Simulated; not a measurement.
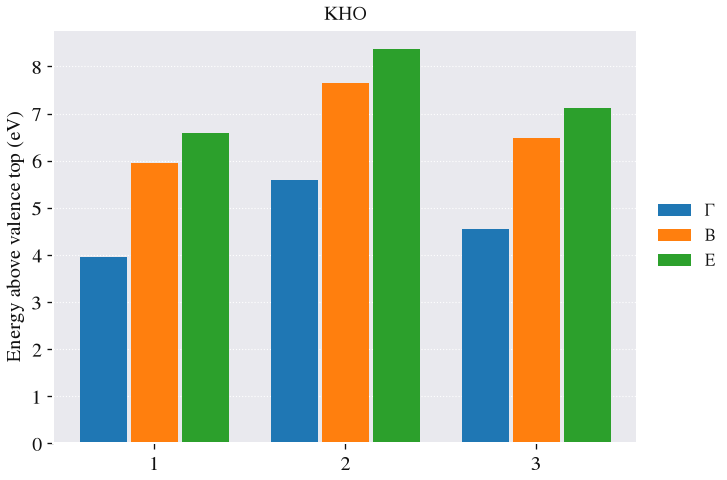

Lowest conduction level at each named k point, counted from the valence-band top at B, by several methods on one cell of KHO, space group P2_1 (No. 4), 6 atoms in the cell, relaxed with r2SCAN; a = 3.92 Å, b = 3.97 Å, c = 5.59 Å, α = 90.00°, β = 110.43°, γ = 90.00°. All runs are without spin-orbit coupling and carry no moments. The names follow the standardised cell of this lattice; in reduced coordinates of the cell that was run, B is (0, 0, 0.5) and E is (−0.5, 0.5, 0.5).

Q: Which column is which method? They are HSE06, r2SCAN and PBE.

A: 1 is PBE; 2 is HSE06; 3 is r2SCAN.

| method | program | Γ (eV) | B (eV) | E (eV) |
| --- | --- | --- | --- | --- |
| PBE | unnamed code | 3.96 | 5.94 | 6.58 |
| r2SCAN | unnamed code | 4.56 | 6.49 | 7.11 |
| HSE06 | unnamed code | 5.60 | 7.65 | 8.36 |

Q: Does HSE06 shift these levels rigidly from PBE?

A: The shifts are +1.64 eV at Γ, +1.71 eV at B and +1.78 eV at E, and at points that aren't plotted +1.75 eV (Z), +1.78 eV (D) and +1.77 eV (A): over the named points that both runs hold, a spread of 0.14 eV on a mean of 1.74 eV, so one shift describes them well.

Settings. PBE: built-in PAW set, 8×6×6 k mesh, 420 eV cutoff, Fermi-Dirac smearing of 0.02 eV. r2SCAN: built-in PAW set, 8×6×6 k mesh, 500 eV cutoff, fixed occupations. HSE06: built-in PAW set, 4×4×4 k mesh, 420 eV cutoff, fixed occupations.

The cell comes from a database of computed structures, and whether it is the stable form of this composition wasn't checked. LDA, GGA and most meta-GGA functionals understate gaps. r2SCAN and HSE06: the PAW data sets were made with another functional. HSE06: the k mesh is coarse, so the values aren't converged, least of all with exact exchange. The names follow the standardised cell of this lattice; in reduced coordinates of the cell that was run, Z is (0, 0.5, 0), D is (0, 0.5, 0.5) and A is (−0.5, 0, 0.5).

Wall times with 6 atoms in the input: PBE single point, 7.6 s; r2SCAN single point, 15 s; HSE06 single point, 85 s. They ran on 4 threads of Arm Neoverse V1. Launch command: `dft run input.yaml --threads 4 --pin off --max-ram 4608MiB --backend cpu --events-out ev --progress --plain --runs-dir out`. The times give a sense of scale, and aren't a controlled comparison. The hosts were shared, so the times are rough. The program was a development build.
